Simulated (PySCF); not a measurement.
## A series of single points on Sn

System: Sn (Fd-3m, 2 atoms in the cell).
Method: Kohn-Sham DFT of a periodic cell in Gaussian orbitals, PBEsol, DZVP-MOLOPT-SR/GTH-PBE, no spin polarisation (PySCF 2.14.0).

The 7 runs differ only in the geometry, by an even scaling of the cell at fixed fractional positions. The structure derives from an entry of the Crystallography Open Database.

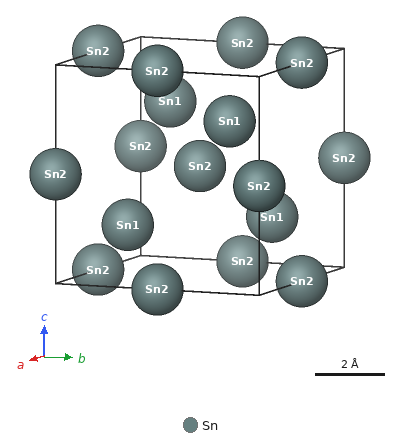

Figure 1. The structure of run 4 (spheres-only view of the cell 4 times as large as that of the calculation, set on its symmetry axes, seen slightly off an axis; atoms are numbered from 1 in the order of the input).

**Input of run 4**
```python
import json
import numpy as np
from pyscf.pbc import gto, scf, dft, df

cell = gto.Cell()
cell.a = '''
  0.0000000000    3.2333428000    3.2333428000
  3.2333428000    0.0000000000    3.2333428000
  3.2333428000    3.2333428000    0.0000000000'''
cell.atom = '''
Sn   4.8500142000    4.8500142000    4.8500142000
Sn   3.2333428000    3.2333428000    3.2333428000'''
cell.unit = 'A'
cell.basis = 'DZVP-MOLOPT-SR-GTH-q4'
cell.pseudo = 'GTH-PBE-q4'
cell.ke_cutoff = 50  # hartree
cell.exp_to_discard = 0.02
cell.precision = 1e-08
cell.space_group_symmetry = True
cell.symmorphic = False
cell.max_memory = 2940  # MB
cell.verbose = 4
cell.build()

res = {}
kpts = cell.make_kpts([7, 7, 7], space_group_symmetry=True, time_reversal_symmetry=True)
cell.space_group_symmetry = False  # the mesh holds the operations; no search on the supercells of the integral code
mf = dft.KRKS(cell, kpts, xc='pbesol')
mf = mf.multigrid_numint()
mf = mf.smearing(sigma=0.00183747, method='fermi')  # hartree
mf.conv_tol = 1e-07
mf.max_cycle = 60

mf.kernel()
res.update(converged=bool(mf.converged), e_tot=mf.e_tot, nelec=cell.nelectron, nao=cell.nao, mesh=list(map(int, cell.mesh)), a=cell.lattice_vectors().tolist(), coords=cell.atom_coords().tolist(),
           mo_energy=[np.real(x).tolist() for x in mf.mo_energy], mo_occ=[np.real(x).tolist() for x in mf.mo_occ])
res.update(e_free=mf.e_free, e_zero=mf.e_zero)
res.update(kpts=kpts.kpts_scaled_ibz.tolist(), weights=kpts.weights_ibz.tolist())
res['parts'] = {k: float(np.real(v)) for k, v in mf.scf_summary.items() if np.isscalar(v)}
json.dump(res, open('results.json', 'w'))
if not mf.converged:
    raise SystemExit('SCF not converged')

print('levels (eV)')
for i, kp in enumerate(res['kpts'][:40]):
    print('k %7.4f %7.4f %7.4f  ' % tuple(kp), ' '.join('%.3f' % (x * 27.211386) for x in res['mo_energy'][i][:9]))

mf = mf.to_khf()  # unfold to the whole mesh
kpts = mf.kpts
# Mulliken populations
dm, s = np.asarray(mf.make_rdm1()), np.asarray(mf.get_ovlp())
sites = cell.aoslice_by_atom()[:, 2:]
tot = np.einsum('kij,kji->i', dm, s).real / len(kpts)
res['mulliken'] = [cell.atom_charge(i) - tot[a0:a1].sum() for i, (a0, a1) in enumerate(sites)]
print('Mulliken charges', np.round(res['mulliken'], 5))

# density of states, Gaussians of 0.15 eV
e = np.asarray(mf.mo_energy).real.reshape(1, -1) * 27.211386
ef = mf.get_fermi()
ef = np.max(ef) * 27.211386
x = np.arange(-15, 10.01, 0.1) + round(ef, 1)
dos = np.exp(-((x[:, None, None] - e) / 0.15) ** 2 / 2).sum(-1).T / (0.15 * np.sqrt(2 * np.pi) * len(kpts)) * 2
res.update(dos_e=x.tolist(), dos=dos.tolist())
for a, b in zip(x[::5], dos.T[::5]):
    print('%8.2f' % a, ' '.join('%9.4f' % y for y in b))

# density on a uniform mesh
grids = dft.gen_grid.UniformGrids(cell)
grids.mesh = [25, 25, 25]
grids.build()
ni = dft.numint.KNumInt()
rho = [ni.get_rho(cell, x, grids, kpts) for x in [dm]]
np.save('rho.npy', np.reshape(rho, (-1, *grids.mesh)))
res['done'] = True
json.dump(res, open('results.json', 'w'))
```

Command:
```bash
OMP_NUM_THREADS=2 python -u run.py > log
```

Run 3 has the same physical settings and fractional positions; its lattice vectors (Å) are:
```
   0.000000    3.211642    3.211642
   3.211642    0.000000    3.211642
   3.211642    3.211642    0.000000
```

**Results, with one run withheld**

| run | volume per atom (Å³) | free energy per atom, from the lowest run given (meV) |
| --- | --- | --- |
| 1 | 31.775 | 100.74 |
| 2 | 32.451 | 71.81 |
| 3 | 33.127 | ? |
| 4 | 33.803 | 29.96 |
| 5 | 34.479 | 16.05 |
| 6 | 35.155 | 6.21 |
| 7 | 35.831 | 0.00 |

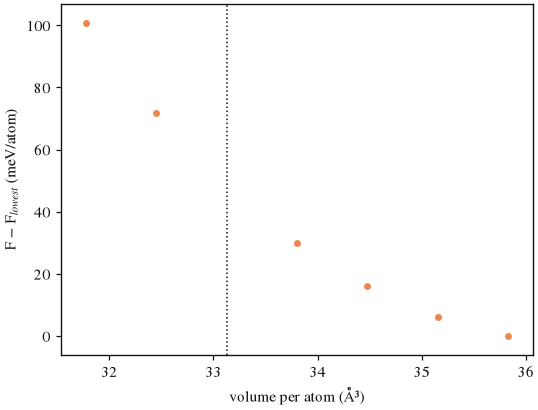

Figure 2. Free energy per atom of the runs given; the dotted line marks run 3.

Fit the runs given and predict run 3.

A cubic polynomial in V^(−2/3) (the Birch–Murnaghan form), fitted to the 6 runs given, misses them by at most 0.02 meV per atom. With x = V^(−2/3) − 0.09554 Å⁻², it reads F = 28.567 + 12345 x + 1.2163e+06 x² + 3.0175e+06 x³ (meV per atom). At run 3 it gives 48.39 meV per atom, and the run itself gives 48.38. The fit has no minimum inside this range.

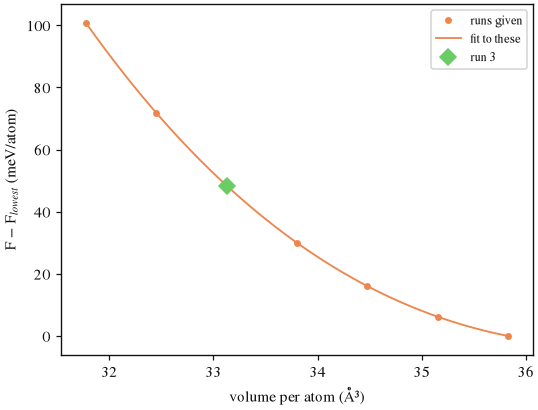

Figure 3. The fit and the withheld run.

**Output, shortened to warnings, some set-up lines, iterations and results (run 3)**
```
k-points in IBZ                         weights
[...]
cycle= 1 E= -6.9627435899771  delta_E= -0.0967  |g|= 0.0703  |ddm|= 10.9
cycle= 2 E= -6.96303310293155  delta_E= -0.00029  |g|= 0.0138  |ddm|= 0.57
cycle= 3 E= -6.96304479072421  delta_E= -1.17e-05  |g|= 3.38e-05  |ddm|= 0.115
cycle= 4 E= -6.96304479201131  delta_E= -1.29e-09  |g|= 1.46e-06  |ddm|= 0.00032
    sigma = 0.00183747  Optimized mu = 0.174399433773  entropy = 0.0336473492979
nelec by numeric integration = 7.999999999989681
    Total E(T) = -6.9630447919005  Free energy = -6.96310661789542  E0 = -6.96307570489796
Extra cycle  E= -6.9630447919005  delta_E= 1.11e-10  |g|= 3e-07  |ddm|= 1.72e-05
converged SCF energy = -6.9630447919005
levels (eV)
k  0.0000  0.0000  0.0000   -6.005 4.469 4.825 4.825 4.825 6.924 6.924 6.924 12.952
k  0.5714  0.5714 -0.0000   -3.661 -1.941 2.241 2.241 5.233 5.707 12.568 12.568 14.159
k  0.5714  0.5714  0.5714   -4.509 -1.419 3.625 3.625 4.817 7.978 7.978 12.297 14.205
k  0.7143  0.7143  0.0000   -4.951 0.093 2.824 2.824 5.476 6.802 10.390 10.390 11.539
k  0.7143  0.7143  0.2857   -3.633 -1.981 1.263 2.711 5.888 8.905 9.968 10.377 12.605
k  0.7143  0.7143  0.4286   -4.105 -1.394 1.227 3.193 6.229 9.445 9.701 9.903 12.002
k  0.7143  0.7143  0.7143   -5.243 0.173 3.928 3.928 5.101 7.950 7.950 10.387 12.387
k  0.8571  0.4286  0.4286   -2.966 -2.687 1.600 2.291 5.495 6.540 12.146 12.256 13.597
k  0.8571  0.5714  0.2857   -3.238 -2.328 1.191 2.066 6.992 8.978 9.482 9.586 13.079
k  0.8571  0.5714  0.4286   -3.530 -2.032 1.643 1.996 6.597 6.877 9.996 11.894 13.757
k  0.8571  0.5714  0.5714   -4.274 -1.113 2.014 2.575 5.743 6.953 10.277 10.852 14.010
k  0.8571  0.7143  0.4286   -3.976 -1.607 1.501 2.687 6.987 7.811 9.355 10.604 12.376
k  0.8571  0.7143  0.5714   -4.728 -0.432 2.031 3.113 6.930 7.207 8.746 10.162 12.325
k  0.8571  0.8571  0.0000   -5.741 2.314 3.901 3.901 6.309 6.780 8.225 8.225 11.210
k  0.8571  0.8571  0.1429   -5.289 0.651 3.206 3.383 6.353 7.105 8.995 9.147 11.634
k  0.8571  0.8571  0.2857   -4.556 -1.041 2.550 3.178 6.082 7.765 8.951 9.998 14.035
k  0.8571  0.8571  0.4286   -4.181 -1.668 2.215 3.334 5.972 7.996 8.604 11.823 12.901
k  0.8571  0.8571  0.5714   -4.822 -0.521 2.302 3.801 6.118 8.220 8.304 10.194 11.734
k  0.8571  0.8571  0.7143   -5.484 1.170 3.015 4.375 6.184 7.563 7.879 9.149 11.361
k  0.8571  0.8571  0.8571   -5.808 2.366 4.457 4.457 5.491 7.411 7.411 8.073 12.305
Mulliken charges [0. 0.]
```

Timing: 7 timed runs behind this (inputs of 2 atoms) took 1.9 to 2.6 min of wall time each (median 2.1 min), on 2 threads of Intel Xeon Platinum 8375C (Ice Lake). The hosts were shared with other jobs, which can slow a run.
